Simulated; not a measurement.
The structure in question:

```cif
data_structure
_symmetry_space_group_name_H-M 'C m m m'
_symmetry_Int_Tables_number 65
_cell_length_a 3.9245
_cell_length_b 12.1104
_cell_length_c 3.8930
_cell_angle_alpha 90.000
_cell_angle_beta 90.000
_cell_angle_gamma 90.000
_cell_volume 185.02
loop_
_atom_site_label
_atom_site_type_symbol
_atom_site_symmetry_multiplicity
_atom_site_Wyckoff_symbol
_atom_site_fract_x
_atom_site_fract_y
_atom_site_fract_z
_atom_site_occupancy
Ti1 Ti 4 i 0.00000 0.34424 0.00000 1
Al1 Al 2 a 0.00000 0.00000 0.00000 1
Al2 Al 4 j 0.00000 0.17306 0.50000 1
Al3 Al 2 c 0.50000 0.00000 0.50000 1
```

**Characterise the structure given above.**

It has the composition TiAl$_{2}$. It belongs to space group Cmmm (No. 65) and has a base-centred orthorhombic lattice. In the cell are 4 Ti, 8 Al, which makes 4 formula units. Ti bonds to ten Al and two Ti (2.71 to 2.84 Å to Al, 3.01 Å to Ti). Al takes three kinds of site: 2a with eight Al and four Ti in a cuboctahedral arrangement (2.76 to 2.86 Å to Al, 2.72 Å to Ti); 4j with six Ti and six Al (2.77 to 2.84 Å to Ti, 2.71 to 2.87 Å to Al); 2c with eight Al and four Ti in a cuboctahedral arrangement (2.76 to 2.87 Å to Al, 2.71 Å to Ti). The bonds build a three-dimensional framework.

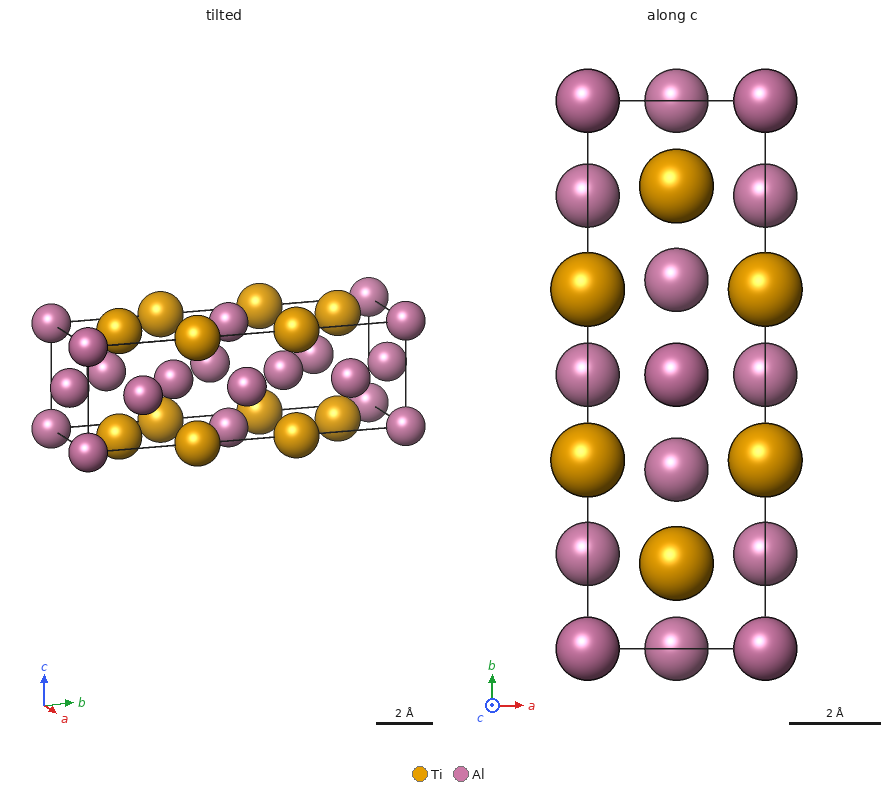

Spheres-only model, viewed slightly off an axis and along the c axis. Thin lines show the conventional unit cell, with boundary atoms drawn in all their periodic places.

The structure was taken from a structure based on an entry of the Crystallography Open Database. It was relaxed with DFT PBEsol, scalar-relativistic, plane waves, PAW under a constraint or pressure on the cell, so some stress remains.

The PBEsol cell relaxation behind this (12 atoms in its input) took 8.1 min of wall time on one thread of AMD EPYC (Zen 3), with a peak memory of 0.92 GiB. Launch command: `dft run input.yaml --threads 1 --pin off --max-ram 2560MiB --backend cpu --events-out ev --progress --plain --runs-dir out`. The host was shared, and the program was a development build.
